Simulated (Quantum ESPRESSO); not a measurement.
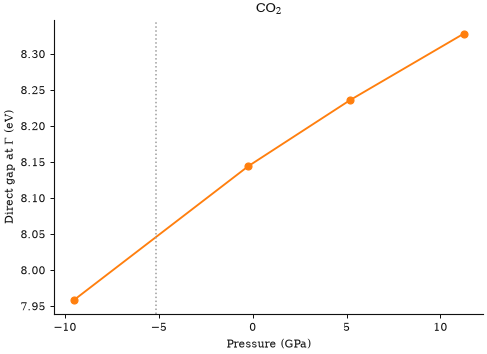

Direct gap at Γ. One run is left out (dotted line).

System: CO₂, space group I-42d, 6 atoms in the primitive cell. The cell is scaled at fixed shape and fractional positions. At 7.84 Å³/atom, a = 3.949 Å, c = 6.028 Å (tetragonal axes). Quantum ESPRESSO; PBE, SSSP 1.3 efficiency PBE, no spin polarisation, no spin-orbit coupling, 9×9×9 k mesh, 748 eV cutoff.

| pressure | Γ (eV) | volume (Å³/atom) |
| --- | --- | --- |
| −9.5 GPa | 7.96 | 8.15 |
| −0.2 GPa | 8.14 | 7.84 |
| 5.2 GPa | 8.24 | 7.68 |
| 11.3 GPa | 8.33 | 7.52 |

Fill in the row for −5.1 GPa.

Answer. A fit through the other points gives 8.04 eV at Γ (a straight line). The run itself gives 8.05 eV, within 0.01 eV of the estimate.

What is the pressure coefficient?

Answer. A straight line through the points has a slope of +18 at Γ (meV per GPa).

The smallest gap over all k points computed is 7.50, 7.60, 7.69, 7.79 and 7.88 eV in turn; it lies up to 0.46 eV under the lowest value plotted. LDA, GGA and most meta-GGA functionals understate gaps. The cell comes from a database of computed structures, and whether it is the stable form of this composition wasn't checked. A mesh with an odd division misses points of the zone boundary, where a smaller gap can lie.

Time and hardware: 5 timed runs behind this (PBE single point; inputs of 6 atoms) needed 18 to 23 s of wall time each (median 19 s), on 2 MPI ranks of Intel Xeon 6975P-C (Granite Rapids). The hosts were shared, so the times are rough. The version of Quantum ESPRESSO was 7.5.
